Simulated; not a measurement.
Consider RbAu.

The calculation's input:

```
crystal:
  lattice:
    - [4.098, 0.0, -0.10245]
    - [0.0, 4.098, 0.0]
    - [-0.10245, 0.0, 4.098]
  atoms:
    - { symbol: Rb, position: [0.5, 0.5, 0.5] }
    - { symbol: Au, position: [0.0, 0.0, 0.0] }
basis:
  ecutwfc: 500
kpoints:
  mp_grid: { grid: [8, 8, 8] }
hamiltonian:
  xc: r2scan
scf:
  occupations: { method: gaussian, width: 0.05 }
output:
  forces: true
  stress: true
  eigenvalues: true
  write_density: true
  write_potential: true
  elf: true
  volumetric_format: npy
```

Launched as:

```sh
dft run input.yaml --threads 1 --pin off --max-ram 2560MiB --backend cpu --events-out ev --progress --plain --runs-dir out
```

Below, planes, directions and counts refer to the conventional cell (a = 5.65 Å, b = 5.94 Å, c = 4.10 Å, α = 90.00°, β = 90.00°, γ = 90.00°).

Space group Cmmm; changed on purpose from its base cell (strain -0.0500 x Voigt [0, 0, 0, 0, 1, 0], atoms carried along).

These are results of DFT r2SCAN, scalar-relativistic, plane waves, PAW, not measurements.

Predict the valence pseudo-density and electron localisation function between the atoms.

Rb–Au (3.61 Å): ρ at the midpoint is about 0.06 e/Å³; the ELF is about 0.05 at the midpoint: no shared electron pair shows on this line.

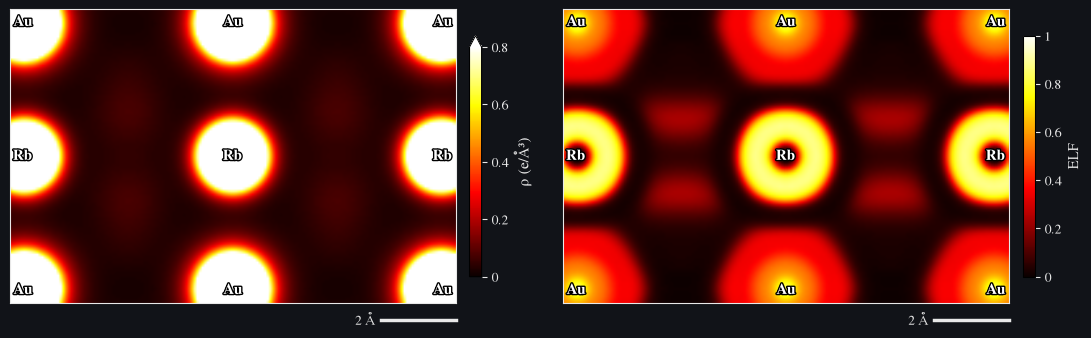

Computed valence pseudo-density and electron localisation function on the (011) plane of the conventional cell, in this order. 

In a PAW calculation such maps are meaningful between the atoms, not at the nuclei.

Run time: the r2SCAN single point behind this (2 atoms in its input) took 20 s of wall time on one thread of Arm Neoverse V1, with a peak memory of 0.51 GiB. The host was shared, so the time is rough. The program was a development build.
